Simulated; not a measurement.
```
Y Si Ir
1.0
     4.19881    0.00000    0.00000
     0.00000    4.19881    0.00000
     0.00000    0.00000    9.65337
Y Si Ir
2 4 4
Direct
  0.00000 0.00000 0.00000
  0.50000 0.50000 0.50000
  0.00000 0.00000 0.37644
  0.50000 0.50000 0.12356
  0.50000 0.50000 0.87644
  0.00000 0.00000 0.62356
  0.00000 0.50000 0.25000
  0.50000 0.00000 0.25000
  0.50000 0.00000 0.75000
  0.00000 0.50000 0.75000
```

Space group I4/mmm; changed on purpose from its base cell (biaxial strain in the a-b plane, c and atoms relaxed: +4.0 %); computed pressure about −9 GPa in this cell; computed without spin polarisation.

All numbers below come from DFT PBEsol, scalar-relativistic, plane waves, PAW.

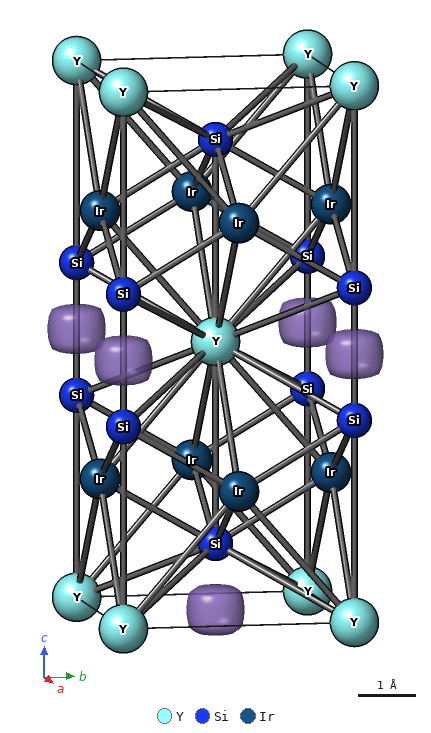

YSi₂Ir₂. Isosurface of the electron localisation function at 0.8 (purple), seen slightly off an axis. Core shells and regions of very low density are left out. Sticks mark near contacts.

Core electrons are frozen (PAW), and the valence fields are smoothed inside the atomic spheres.

Describe the localisation domains.

Answer. The surface consists of two regions between bonded Si–Si atoms, counted in one cell of 10 atoms. Any copies at cell faces, edges or corners count once. Along the contacts the grid gives the following. Si–Si (2.39 Å): the ELF peaks at about 0.90 between the atoms. Si–Ir (2.43 Å): the ELF peaks at about 0.70 in the valence shell of Si, 0.9 Å from its nucleus, and is about 0.45 at the midpoint.

The PBEsol cell relaxation behind this (10 atoms in its input) took 3.6 min of wall time on one thread of Arm Neoverse V2, with a peak memory of 0.76 GiB. Command: `dft run input.yaml --threads 1 --pin off --max-ram 2560MiB --backend cpu --events-out ev --progress --plain --runs-dir out`. The host was shared, and the program was a development build.
